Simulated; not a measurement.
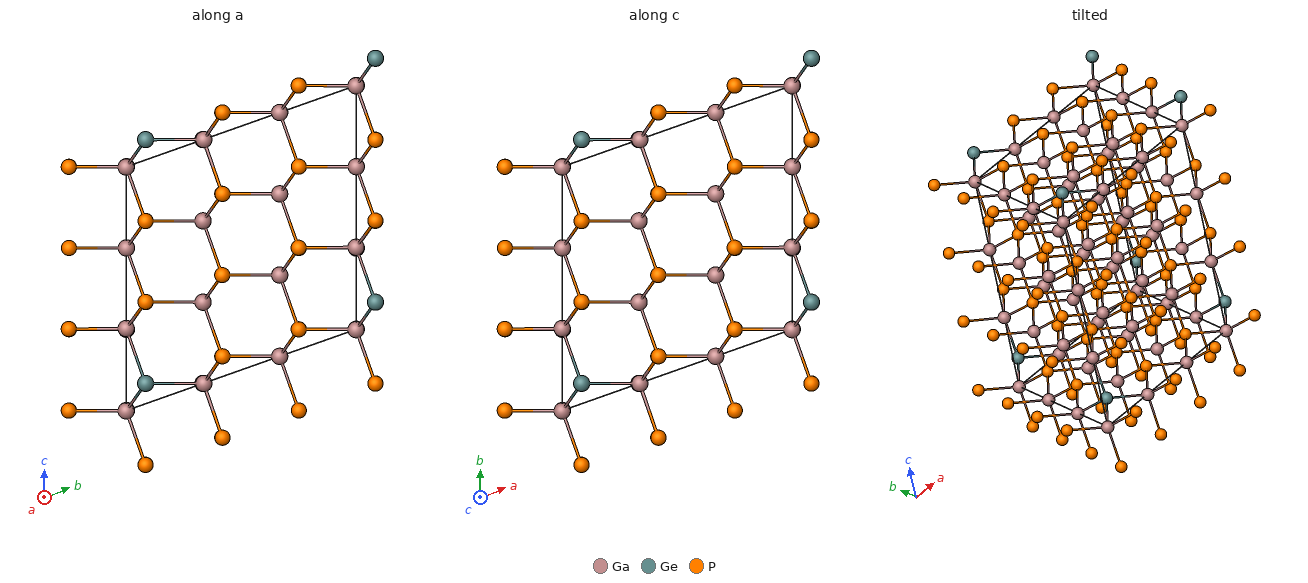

Drawn in the ball-and-stick manner and seen along the a axis, along the c axis and slightly off an axis. The edges of the simulation cell are marked. Some neighbours outside the box are added.

The composition is Ga27GeP26.

What are the neighbours of P?

Answer. Four Ga in a tetrahedral arrangement.

What is the coordination of Ge?

Answer. Each Ge has four Ga in a tetrahedral arrangement.

What extended units do the bonds make?

Answer. The bonds build a three-dimensional framework.

The model was built from a structure as deposited in the Crystallography Open Database, repeated into a supercell with a point defect put in. The atoms were relaxed in a fixed cell with the program, DFT, PBE, plane-wave PAW, scalar-relativistic.

The run behind this (54 atoms in its input) took 5.7 min of wall time on 4 threads of Arm Neoverse V2, with a peak memory of 6.7 GiB. The host was shared with other jobs. The program was a development build.
